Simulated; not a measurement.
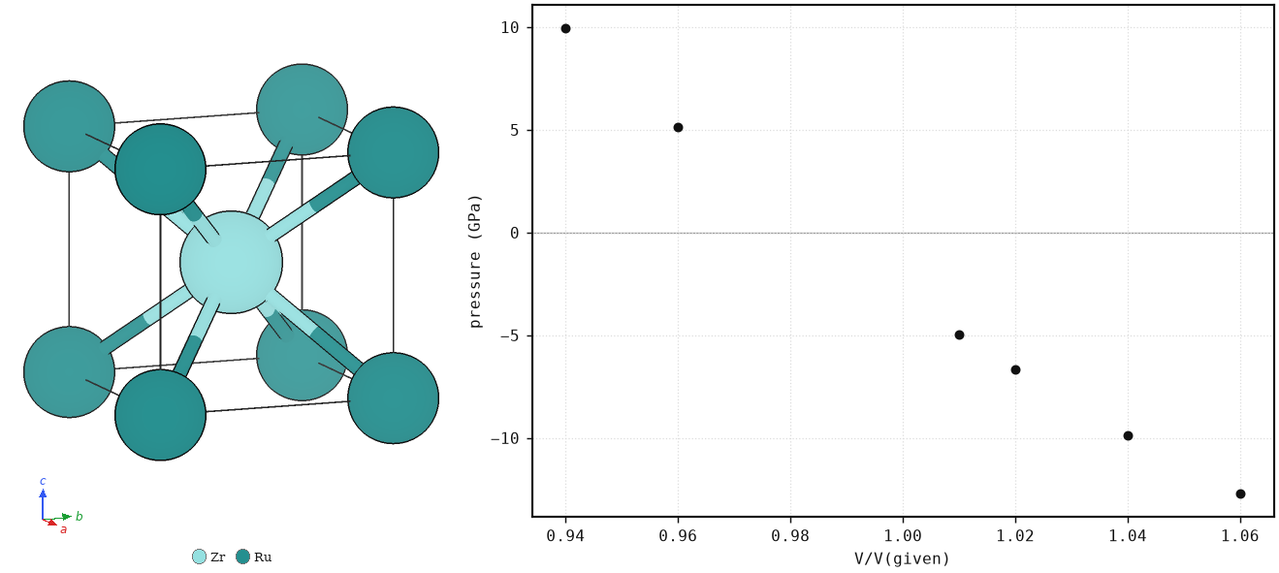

The figure shows the pressure against V/V(given) for ZrRu, space group Pm-3m (No. 221). The conventional cell is drawn beside the plot.

Cell as given: a = 3.250 Å, b = 3.250 Å, c = 3.250 Å, α = 90.00°, β = 90.00°, γ = 90.00°; 2 atoms.

Computed with an electronic-structure code: periodic Kohn-Sham DFT of a crystal at fixed atoms, scaled to the stated factor times the given cell; pressure positive in compression. Level: PBEsol.

method frozen-core PAW; relativity scalar; k mesh 13×13×13; occupations Fermi–Dirac; smearing width 0.08 eV; wave cutoff 420 eV; PAW set soft_2.

V(given) is 17.16 Å³/atom.

The points at V/V(given) 0.98 and 0.99 are left out of the plot. What values does the calculation give there?

| V/V(given) | pressure (GPa) |
| --- | --- |
| 0.98 | 0.8 |
| 0.99 | −1.2 |

Keep in mind: PAW files made with PBE.

Run times: 8 timed runs behind this (inputs of 2 atoms) took 4 to 6.5 s of wall time each (median 5.4 s), on one thread of Intel Xeon Platinum 8488C (Sapphire Rapids). The hosts were shared, so the times are rough. The program was a development build.
